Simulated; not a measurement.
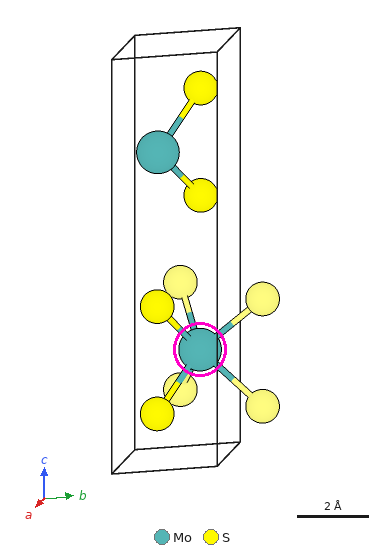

The structure above is drawn in ball-and-stick style and viewed slightly off an axis. The lines enclose the unit cell; boundary atoms appear with their images. The neighbours of the ringed atom that lie outside the box are added in fainter colours.

Cell parameters: a = 3.149 Å, b = 3.149 Å, c = 12.091 Å, α = 90.00°, β = 90.00°, γ = 120.00°.

Give the chemical formula.

Answer. MoS$_{2}$. The cell holds 2 Mo, 4 S, counting shared atoms by their share.

What is the environment of the ringed atom?

Answer. It is a molybdenum atom, bonded to six S in a trigonal prismatic arrangement at about 2.4 Å.

How do the bonded atoms link up through the crystal?

Answer. The contacts within bonding distance build MoS2 layers parallel to (001).

Which higher symmetry does the arrangement come close to?

Answer. Strictly the space group is P2_1/m (No. 11, within 0.01 Å). It is a distorted form of a primitive hexagonal structure, space group P6_3/mmc (No. 194) within 0.25 Å: 2H molybdenite (MoS₂) type.

The model was built from a structure as deposited in the Crystallography Open Database. The cell was then strained or its atoms displaced on purpose. It was run through an electronic-structure code as a DFT input.

Run time: a run of the PBE+D3(BJ) single point behind this (6 atoms in its input) took 16 s of wall time on 2 threads of Intel Xeon Platinum 8259CL (Skylake/Cascade Lake), with a peak memory of 0.8 GiB. Launch command: `dft run input.yaml --threads 2 --pin off --max-ram 5120MiB --backend cpu --events-out ev --progress --plain --runs-dir out`. The host was shared with other jobs. The program was a development build.
